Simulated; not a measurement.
**What a change does: single-point calculation on SiC**

System: SiC (F-43m, 2 atoms in the cell).
Method of run A: DFT PBEsol + D3(BJ), scalar-relativistic, plane waves, PAW, no spin polarisation.

The structure derives from an entry of the Crystallography Open Database. Text and figures count atoms from 1; the logs count them from 0 in places.

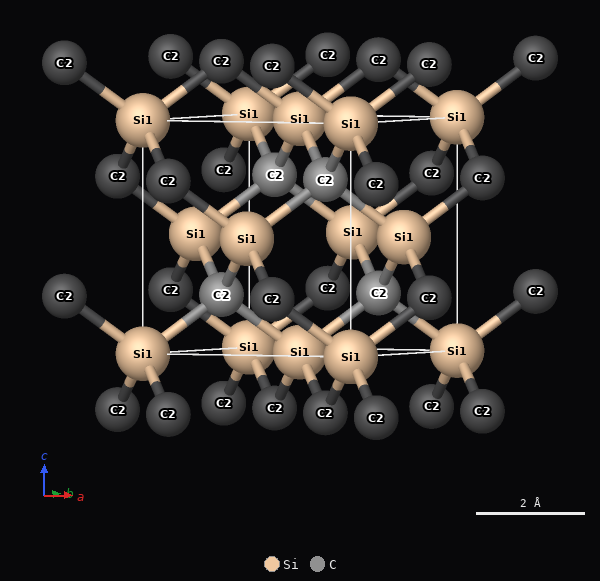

**Figure 1.** The structure (ball-and-stick view of the cell 4 times as large as that of the calculation, set on its symmetry axes, seen at an oblique angle; neighbours outside the cell are drawn fainter; atoms are numbered from 1 in the order of the input). An atom can appear more than once, as a periodic image.

Input, run A:
```yaml
crystal:
  lattice:
    - [0.0, 2.1739983056, 2.1739983056]
    - [2.1739983056, 0.0, 2.1739983056]
    - [2.1739983056, 2.1739983056, 0.0]
  atoms:
    - { symbol: Si, position: [0.0, 0.0, 0.0] }
    - { symbol: C, position: [0.75, 0.75, 0.75] }
basis:
  ecutwfc: 420
  ecutrho_ratio: 4
kpoints:
  mp_grid: { grid: [10, 10, 10] }
hamiltonian:
  xc: pbesol
  dispersion: d3bj
scf:
  occupations: { method: gaussian, width: 0.05 }
output:
  forces: true
  stress: true
  eigenvalues: true
```

Command:
```bash
dft run input.yaml --threads 4 --pin off --max-ram 8192MiB --backend cpu --events-out ev --progress --plain --runs-dir out
```

Hardware: 4 threads of Arm Neoverse V1, 24 GiB of memory available, shared host.

Output, shortened to warnings, some set-up lines, iterations and results (run A):
```
Basis set: ecut = 420 eV, 411 PW (Γ), exchange–correlation on 48×48×48 points (8 copies of the dense FFT grid, shifted against one another)
Symmetry: 24 space group operations
k-points: 47 of 1000 (time reversal used)
Initial density: superposition of atomic densities (neutral atoms: chi_scale 0, normalization atom), corrected by the library's trained network
[...]
SCF iter   1: F=—  HF=-869.197277 eV  |F-HF|=—  |Δ(HF+E_count)|=         —  Δρ=8.17e-3  dr2=1.65e-2  ethr=1.77e-3  ⟨swp⟩=5.6  Hψ=3066  notcnv=0
SCF iter   2: F=—  HF=-869.192747 eV  |F-HF|=—  |Δ(HF+E_count)|=   4.53e-3  Δρ=2.36e-3  dr2=9.30e-4  ethr=2.06e-4  ⟨swp⟩=2.6  Hψ=1008  notcnv=0
SCF iter   3: F=—  HF=-869.192489 eV  |F-HF|=—  |Δ(HF+E_count)|=   2.58e-4  Δρ=7.36e-4  dr2=7.00e-5  ethr=1.16e-5  ⟨swp⟩=2.7  Hψ=555  notcnv=0
SCF iter   4: F=—  HF=-869.192490 eV  |F-HF|=—  |Δ(HF+E_count)|=   5.18e-7  Δρ=1.01e-4  dr2=9.16e-7  ethr=8.74e-7  ⟨swp⟩=2.0  Hψ=562  notcnv=0
SCF iter   5: F=-869.192490 eV  HF=-869.192490 eV  |F-HF|=4.53e-9  |Δ(HF+E_count)|=   6.32e-7  Δρ=7.30e-6  dr2=9.23e-9  ethr=1.14e-8  ⟨swp⟩=2.1  Hψ=535  notcnv=0
SCF iter   6: F=-869.192490 eV  HF=-869.192490 eV  |F-HF|=2.16e-12  |Δ(HF+E_count)|=   1.97e-9  Δρ=1.81e-6  dr2=4.06e-10  ethr=1.15e-10  ⟨swp⟩=1.9  Hψ=1146  notcnv=0
SCF 1 converged in 6 iterations: F = -869.192490 eV  dr2 = 4.06e-10
SCF converged after 6 iterations
Free energy (F): -869.192490 eV
Harris-Foulkes:  -869.192490 eV  (|F-HF|=2.16e-12)
Internal energy: -869.192490 eV  (E = F + TS)
E sigma→0 (E₀):  -869.192490 eV
Fermi energy:    10.124070 eV
--- Per-component energies (eV) ---
  E_band       = 28.623850
  E_kinetic    = 135.628068
  E_local      = -103.376664  (includes V_loc(G=0)·N_el)
  E_nonlocal   = 52.070173
  E_hartree    = 31.469337
  E_xc         = -104.735796
  E_vxc        = -109.296381  (∫ρ·V_xc dr)
  E_paw        = -594.374254  (= ΣΔE_a)
  E_vpaw       = -9.339941  (= ΣTr[D̂ρ^β])
  E_aug_tail   = 0.000014  (compensation charges beyond the density's cutoff)
  E_ewald      = -285.438979
  E_disp       = -0.487051  (pairwise vdW)
  E_core_change = 0.052661  (= ΣΔE_core)
  E_smearing   = -0.000000  (= −TS)
  E_closure    = 0.000000  (closes the sum)
  Σ components = -869.192490   (vs F -869.192490, Δ=0.00e0)
--- Forces (eV/Å), atoms counted from 1 ---
  atom   1  Si    -0.00000000     0.00000000     0.00000000
  atom   2  C      0.00000000     0.00000000    -0.00000000
  max |Σ_I F_I| component: 5.09e-17 eV/Å
--- Stress (GPa, compression-positive) ---
       -2.491835      -0.000000       0.000000
       -0.000000      -2.491835       0.000000
       -0.000000       0.000000      -2.491835
  P = ⅓ Tr σ = -2.4918 GPa (-24.918 kbar)
```

The input of run B differs as follows (lines with − go, lines with + come):
```diff
-    - [0.0, 2.1739983056, 2.1739983056]
-    - [2.1739983056, 0.0, 2.1739983056]
-    - [2.1739983056, 2.1739983056, 0.0]
+    - [0.0, 2.2070738846, 2.2070738846]
+    - [2.2070738846, 0.0, 2.2070738846]
+    - [2.2070738846, 2.2070738846, 0.0]
-  dispersion: d3bj
```

Predict how the results change.

The total energies belong to different models, so their difference says nothing on which is more stable or more accurate. The gap on the mesh goes from 1.24 to 1.28 eV. The pressure goes from −2.49 to −8.05 GPa. The volume per atom goes from 10.27 to 10.75 Å³. The number of SCF iterations is the same.

Output, shortened to warnings, some set-up lines, iterations and results (run B):
```
Basis set: ecut = 420 eV, 411 PW (Γ), exchange–correlation on 48×48×48 points (8 copies of the dense FFT grid, shifted against one another)
Symmetry: 24 space group operations
k-points: 47 of 1000 (time reversal used)
Initial density: superposition of atomic densities (neutral atoms: chi_scale 0, normalization atom), corrected by the library's trained network
[...]
SCF iter   1: F=—  HF=-868.690113 eV  |F-HF|=—  |Δ(HF+E_count)|=         —  Δρ=8.55e-3  dr2=1.95e-2  ethr=1.77e-3  ⟨swp⟩=5.8  Hψ=3091  notcnv=0
SCF iter   2: F=—  HF=-868.684904 eV  |F-HF|=—  |Δ(HF+E_count)|=   5.21e-3  Δρ=2.66e-3  dr2=1.35e-3  ethr=2.43e-4  ⟨swp⟩=2.6  Hψ=1013  notcnv=0
SCF iter   3: F=—  HF=-868.684524 eV  |F-HF|=—  |Δ(HF+E_count)|=   3.80e-4  Δρ=7.51e-4  dr2=8.48e-5  ethr=1.68e-5  ⟨swp⟩=2.7  Hψ=556  notcnv=0
SCF iter   4: F=—  HF=-868.684518 eV  |F-HF|=—  |Δ(HF+E_count)|=   5.27e-6  Δρ=1.03e-4  dr2=1.05e-6  ethr=1.06e-6  ⟨swp⟩=2.0  Hψ=564  notcnv=0
SCF iter   5: F=-868.684519 eV  HF=-868.684519 eV  |F-HF|=8.94e-9  |Δ(HF+E_count)|=   7.45e-7  Δρ=1.04e-5  dr2=1.89e-8  ethr=1.31e-8  ⟨swp⟩=2.3  Hψ=571  notcnv=0
SCF iter   6: F=-868.684519 eV  HF=-868.684519 eV  |F-HF|=7.63e-11  |Δ(HF+E_count)|=   4.91e-9  Δρ=2.49e-6  dr2=8.44e-10  ethr=2.36e-10  ⟨swp⟩=2.0  Hψ=1133  notcnv=0
SCF 1 converged in 6 iterations: F = -868.684519 eV  dr2 = 8.44e-10
SCF converged after 6 iterations
Free energy (F): -868.684519 eV
Harris-Foulkes:  -868.684519 eV  (|F-HF|=7.63e-11)
Internal energy: -868.684519 eV  (E = F + TS)
E sigma→0 (E₀):  -868.684519 eV
Fermi energy:    9.580194 eV
--- Per-component energies (eV) ---
  E_band       = 25.052009
  E_kinetic    = 133.194151
  E_local      = -106.107457  (includes V_loc(G=0)·N_el)
  E_nonlocal   = 51.499390
  E_hartree    = 31.908023
  E_xc         = -103.912188
  E_vxc        = -108.240615  (∫ρ·V_xc dr)
  E_paw        = -594.157770  (= ΣΔE_a)
  E_vpaw       = -9.109379  (= ΣTr[D̂ρ^β])
  E_aug_tail   = 0.000013  (compensation charges beyond the density's cutoff)
  E_ewald      = -281.161343
  E_core_change = 0.052661  (= ΣΔE_core)
  E_smearing   = -0.000000  (= −TS)
  E_closure    = -0.000000  (closes the sum)
  Σ components = -868.684519   (vs F -868.684519, Δ=0.00e0)
--- Forces (eV/Å), atoms counted from 1 ---
  atom   1  Si    -0.00000000     0.00000000     0.00000000
  atom   2  C      0.00000000    -0.00000000     0.00000000
  max |Σ_I F_I| component: 1.85e-16 eV/Å
--- Stress (GPa, compression-positive) ---
       -8.054477       0.000000       0.000000
        0.000000      -8.054477       0.000000
       -0.000000       0.000000      -8.054477
  P = ⅓ Tr σ = -8.0545 GPa (-80.545 kbar)
```

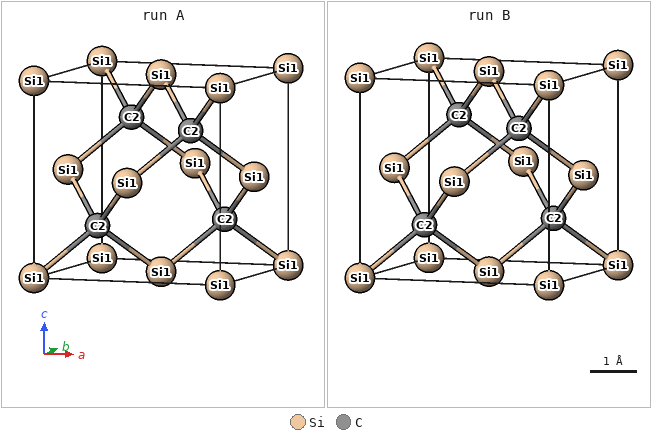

**Figure 2.** The two input geometries at one scale (ball-and-stick view of the cell 4 times as large as that of the calculation, set on its symmetry axes, seen slightly off an axis). No atom moves by more than 0.005 Å relative to the cell. Cell: a = b = c 4.348 → 4.414 Å (+1.5 %). Volume +4.6 %. Among the contacts that change: Si1–C2 1.883 → 1.911 Å.

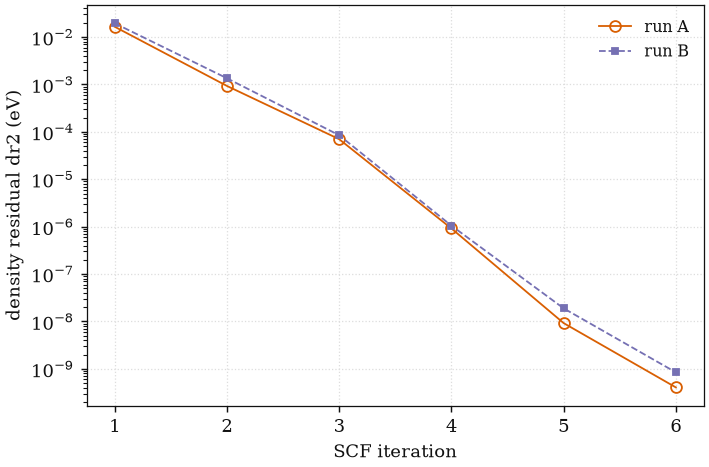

**Figure 3.** Convergence of the two runs: density residual dr2 against the SCF iteration. Run A takes 6 iterations in all, and run B takes 6.

The two runs side by side:

| quantity | run A | run B |
| --- | --- | --- |
| outcome | converged | converged |
| free energy per atom (eV) | −434.5962 | −434.3423 |
| gap on the mesh (eV) | 1.24 | 1.28 |
| pressure (GPa) | −2.49 | −8.05 |
| volume per atom (Å³) | 10.27 | 10.75 |
| largest force (eV/Å) | 0.000 | 0.000 |
| SCF iterations | 6 | 6 |
| irreducible k-points | 47 | 47 |
| plane waves at Γ | 411 | 411 |

For run B: The cell is under a tension of 8.1 GPa at this level, so it is not at its volume of zero pressure.

Timing: two timed runs behind this (inputs of 2 atoms) needed 0.46 s of wall time each, on 4 threads of Arm Neoverse V1. For example: PBEsol single point, 0.46 s. The machines were shared with other jobs. The program was a development build.
